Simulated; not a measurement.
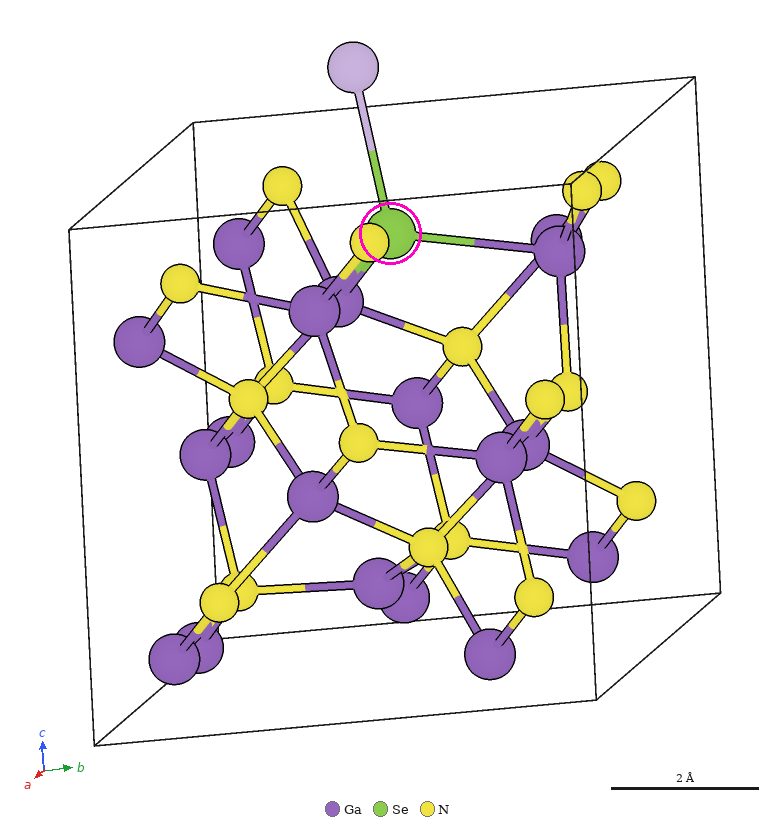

View slightly off an axis, drawn as a ball-and-stick model. The parallelepiped is the simulation cell. The neighbours of the ringed atom that lie outside the box are added in fainter colours.

Unit-cell dimensions: a = 7.65 Å, b = 7.65 Å, c = 7.65 Å, α = 78.22°, β = 78.22°, γ = 78.22°.

The composition is Ga₁₈SeN₁₇.

Question: To which lattice type does it belong?

Answer: Rhombohedral (trigonal R) lattice; the crystal system is trigonal.

Question: Look at the ringed atom: what is it and what does it bond to?

Answer: It is the only selenium atom in the cell, bonded to four Ga in a tetrahedral arrangement at about 2.3 Å.

Question: What lies around N?

Answer: Four Ga in a distorted tetrahedral arrangement at about 1.9 to 2.0 Å.

Question: What is the topology of the bonding, in broad terms?

Answer: The bonds build a three-dimensional framework.

Its origin is a structure listed in the Materials Project, repeated into a supercell with a point defect put in. The atoms were relaxed in a fixed cell with DFT PBE, scalar-relativistic, plane waves, PAW.

The PBE relaxation behind this (36 atoms in its input) took 89 s (wall time) on 8 threads of Arm Neoverse V1, with a peak memory of 2 GiB. Launch command: `dft run input.yaml --threads 8 --pin off --max-ram 16384MiB --backend cpu --events-out ev --progress --plain --runs-dir out`. The host was shared with other jobs. The program was a development build.
